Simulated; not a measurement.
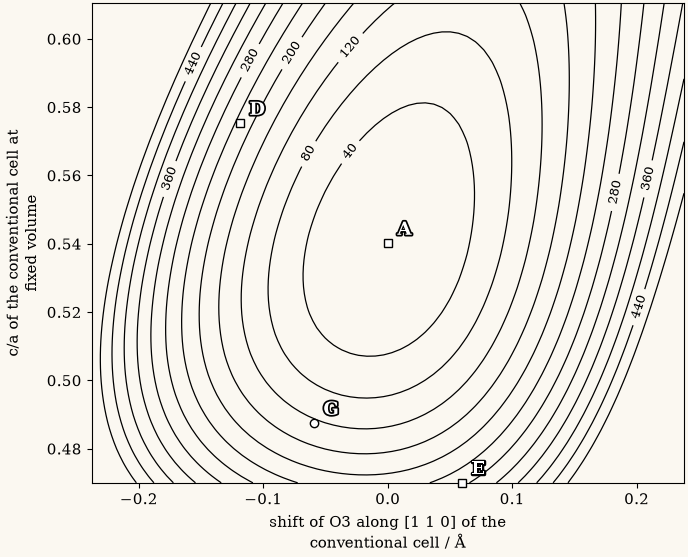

WO2 (P4_2/mnm, No. 136; 6 atoms in the cell). 
- The energy is mapped over a free internal coordinate and the cell.
- First axis: shift of O3 along [1 1 0] of the conventional cell, Cartesian (0.71 0.71 0), its symmetry partners moved as symmetry demands (measured in the relaxed cell). Second axis: c/a of the conventional cell at fixed volume.
- Nothing is relaxed (all other coordinates fixed).
- The grid has 9 × 9 points.
- Points are written as (first, second).
- Energies: meV/atom, counted from the lowest grid point.
- The runs have no spin polarisation; a magnetic state may lie lower.
- Method: DFT PBE, scalar-relativistic, plane waves, PAW. Settings: cutoff 520 eV, k-mesh 8×8×14 in the order of the run's cell vectors, gaussian smearing 0.15 eV, no spin polarisation.

The picture shows contour lines labelled in meV/atom (none above 480), lettered points. Between grid points the surface is interpolated.

Q: What kind of point is each of A, D, G: minimum, saddle, maximum or slope?

A: A: minimum; D: on a slope; G: on a slope. (In these two coordinates alone; a stationary point may lie a little off the grid point.)

Q: Rank the lettered points by energy, lowest first.

A: A (0 meV/atom), G (126 meV/atom), D (229 meV/atom), E (271 meV/atom).

PAW datasets: the set soft_1.

Time and hardware: the run behind this (6 atoms in its input) took 14 min of wall time on 4 threads of Arm Neoverse N1. Command: `dft run input.yaml --threads 4 --pin off --max-ram 8192MiB --backend cpu --events-out ev --progress --plain --runs-dir out`. The host was shared, and the program was a development build.
